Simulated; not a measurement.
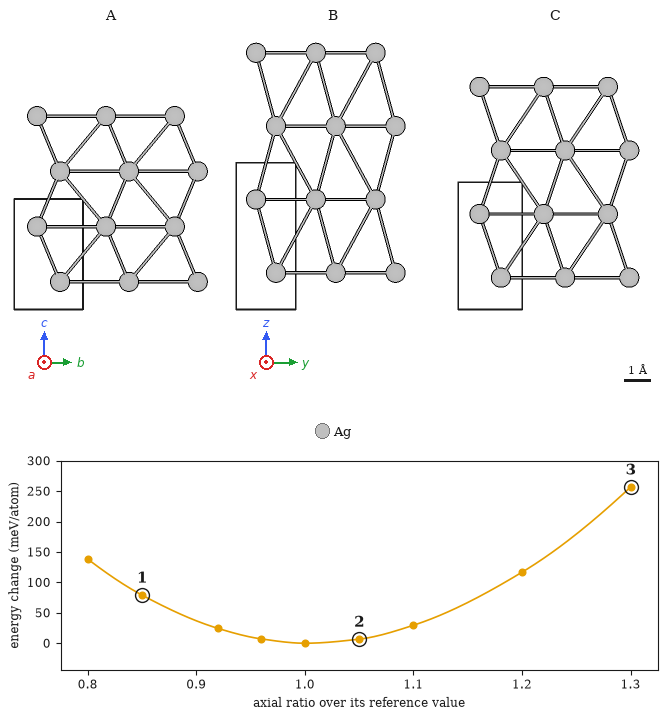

Energy scan for crystalline Ag (P6_3/mmc), in which the ratio of the cell's length along z to its lengths across, counted as 1 for the reference, is changed at fixed volume (a c/a path), with the atoms kept at their fractional coordinates. x, y and z are the Cartesian axes of the input. The frames are shuffled; the numbered points of the plot belong to them. Style: ball-and-stick. Shown: the cell of the calculation, repeated 2 × 3 × 2 with one cell outlined, along the a axis.

Theory: DFT PBE, scalar-relativistic, plane waves, PAW. (plane-wave cutoff 420 eV; k-point mesh 24 × 24 × 12; occupations gaussian; smearing width 0.15 eV; no spin polarisation). Energies (free energies at the smearing named) are counted from the cell as listed in its source, which wasn't relaxed.

> Which frame belongs to which numbered point?

Point 1 is frame A (the relative ratio 0.85, 79.2 meV/atom); 2 is frame C (the relative ratio 1.05, 6.7 meV/atom); 3 is frame B (the relative ratio 1.30, 256.8 meV/atom). The lowest computed point lies at the relative ratio 1.00 (0.0 meV/atom). At the ends of the scan the energy is 138.4 meV/atom (0.80) and 256.8 meV/atom (1.30). The distortion keeps the space group P6_3/mmc. At the relative ratio 1.30 the cell of the drawing goes a 2.930 → 2.685 Å, b 2.930 → 2.685 Å, c 4.790 → 5.706 Å.

Time and hardware: 9 of the runs behind this (PBE single point; inputs of 2 atoms) took 14 to 16 s of wall time each (median 15 s), on one thread of Intel Xeon Platinum 8259CL (Skylake/Cascade Lake). Launch command: `dft run input.yaml --threads 1 --pin off --max-ram 2560MiB --backend cpu --events-out ev --progress --plain --runs-dir out`. The hosts were shared with other jobs. The program was a development build.
